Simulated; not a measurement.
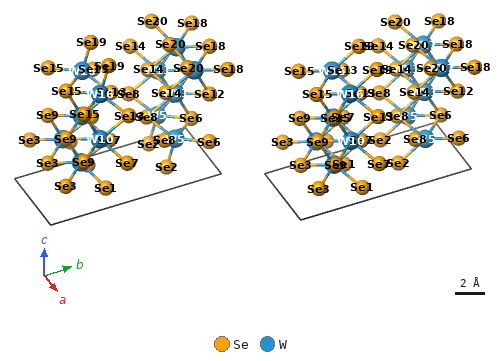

Two geometries of a slab of composition W$_{3}$Se$_{7}$ (cut from the P6_3/mmc phase), drawn at one scale. One is the start of a relaxation, the other its converged end. Style: ball-and-stick. Shown: the 2 × 1 repeat of the cell, outlined in the plane, without the vacuum (origin shifted), from a free direction.

All numbers below come from DFT PBEsol, scalar-relativistic, plane waves, PAW. Settings: plane-wave cutoff 420 eV; k-point mesh 8 × 2 × 1; occupations gaussian; smearing width 0.05 eV; no spin polarisation; dipole correction; atoms relaxed in a fixed cell; force threshold 0.02 eV/Å; at most 60 steps.

Q: Which one is relaxed?

A: The left one is the relaxed one. Case: (1 0 1) slab, atoms relaxed. The slab is the (1 0 1) face of WSe2. Over 12 accepted moves (13 points after the start) the energy falls by 2.544 eV per cell of the calculation. The largest force component goes from 2.4 to 0.011 eV/Å. The line search rejected the trial step at point 11 of the run, counted from 0. The largest moves relative to the structure's centre, 1.52 Å, are those of Se atoms. Largest moves by element: Se 1.52 Å, W 0.35 Å. The cell doesn't change. Among the contacts that change: Se–Se 3.271 → 3.825 Å, Se–Se 3.770 → 3.352 Å, Se–W 2.524 → 2.272 Å, W–W 3.271 → 3.139 Å. Bond angles that change, for instance: Se–W–Se 136.1° → 108.1°, Se–W–Se 80.8° → 106.4°, Se–W–Se 136.1° → 145.5°.

The PBEsol relaxation behind this (20 atoms in its input) took 50 min (wall time) on 2 threads of Intel Xeon at 2.5 GHz (Skylake/Cascade Lake), with a peak memory of 3 GiB. Launch command: `dft run input.yaml --threads 2 --pin off --max-ram 5120MiB --backend cpu --events-out ev --progress --plain --runs-dir out`. The host was shared with other jobs. The program was a development build.
